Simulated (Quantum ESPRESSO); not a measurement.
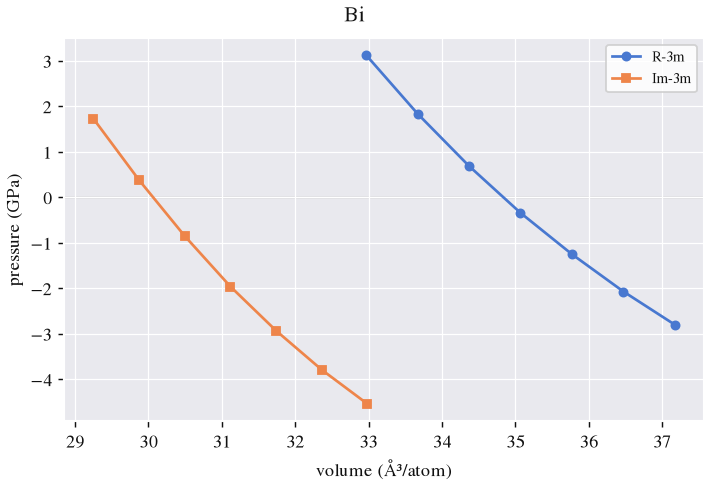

Pressure against volume, with one curve for each structure, for Bi.

Settings that differ: R-3m: k mesh 7×7×7; Im-3m: k mesh 9×9×9.

The fitted equilibrium volumes, smallest first, are Im-3m 30.080, R-3m 34.863 Å³/atom. The fitted bulk moduli, smallest first, are R-3m 49.8, Im-3m 60.7 GPa. For R-3m, the pressure falls from 3.13 GPa at volume 32.97 Å³/atom to −2.80 GPa at 37.17 Å³/atom, and changes sign near 34.84 Å³/atom. For Im-3m, the pressure falls from 1.73 GPa at volume 29.25 Å³/atom to −4.54 GPa at 32.98 Å³/atom, and changes sign near 30.06 Å³/atom.

Computed with Quantum ESPRESSO 7.5: plane-wave DFT, no spin polarisation; energies at scaled volumes of the given cell, shape and fractions fixed, counted from the fit's minimum, third-order Birch-Murnaghan fit. Level: PBEsol.

occupations Fermi–Dirac; smearing width 0.05 eV; potentials PseudoDojo 0.4.1 SR PBEsol standard; wave cutoff 898 eV; density cutoff 3592 eV.

Limits of the calculation: spin-orbit coupling left out, heavy elements; the atomic fractions, and in a volume scan the shape, are frozen while scaling, which makes layered, chain and framework solids too stiff.

Input of one of the runs behind the figure:
```
&CONTROL
  calculation = 'scf'
  prefix = 'pwscf'
  outdir = './tmp'
  pseudo_dir = './pseudo'
  tprnfor = .true.
  tstress = .true.
  disk_io = 'nowf'
/
&SYSTEM
  ibrav = 0
  nat = 1
  ntyp = 1
  ecutwfc = 66
  nbnd = 13
  occupations = 'smearing'
  smearing = 'fd'
  degauss = 0.00367493
/
&ELECTRONS
  conv_thr = 2d-10
  electron_maxstep = 120
  mixing_beta = 0.5
/
ATOMIC_SPECIES
Bi   208.9804 Bi.upf
CELL_PARAMETERS angstrom
  -1.9814305318    1.9814305318    1.9814305318
   1.9814305318   -1.9814305318    1.9814305318
   1.9814305318    1.9814305318   -1.9814305318
ATOMIC_POSITIONS crystal
Bi     0.0000000000    0.0000000000    0.0000000000
K_POINTS automatic
9 9 9 0 0 0
```

Launched with:
```bash
OMP_NUM_THREADS=1 pw.x -in pw.in > pw.out
```

Run times: of two timed runs behind this (PBEsol equation of state), the shorter took 84 s of wall time and the longer 7.9 min, on one thread of Arm Neoverse V1. The hosts were shared with other jobs.
